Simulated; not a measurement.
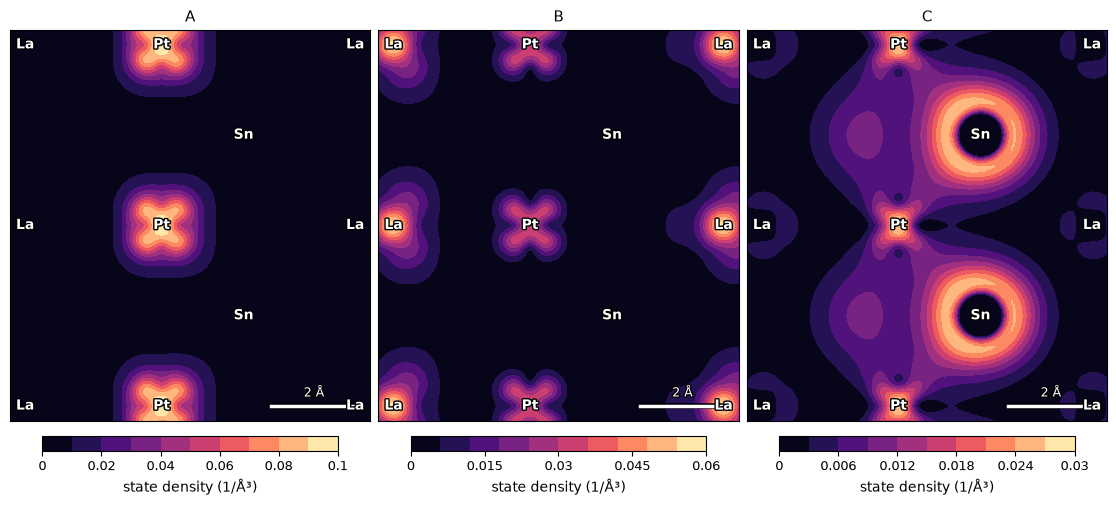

LaSnPt: densities of the states in three energy windows, on the (010) plane of the conventional cell.

Space group P-62m. Spin-orbit coupling, left out here, splits and shifts the levels of such heavy elements, by tenths of an eV up to several eV. The cell comes from a database of computed structures, not from a measurement.

All numbers below come from an electronic-structure code, DFT PBE, scalar-relativistic, plane waves, PAW.

Core electrons are frozen (PAW), so the fields are smoothed inside the atomic spheres.

Q: Match the panels to the energy ranges (zero at the Fermi level): −10.1 to −7.3 eV, −5.9 to −3.9 eV and 0.0 to +1.2 eV.

A: Panel A: −5.9 to −3.9 eV, the lower third of the occupied valence band, mainly Pt 5d (50 %), Sn 5p (20 %) and La 5d (10 %).
Panel B: 0.0 to +1.2 eV, the empty states just over the Fermi level, mainly La 5d (45 %), La 4f (15 %) and Sn 5p (15 %) (semilocal functionals place f levels too near the Fermi level).
Panel C: −10.1 to −7.3 eV, a separate group of bands, mainly Sn 5s (55 %), La 5d (10 %) and Pt 5d (10 %).
The characters are Löwdin shares on a minimal set of atomic orbitals.

Cost of the run: 2.2 min on 2 threads of Arm Neoverse N1, on a shared host, peak memory 0.89 GiB.
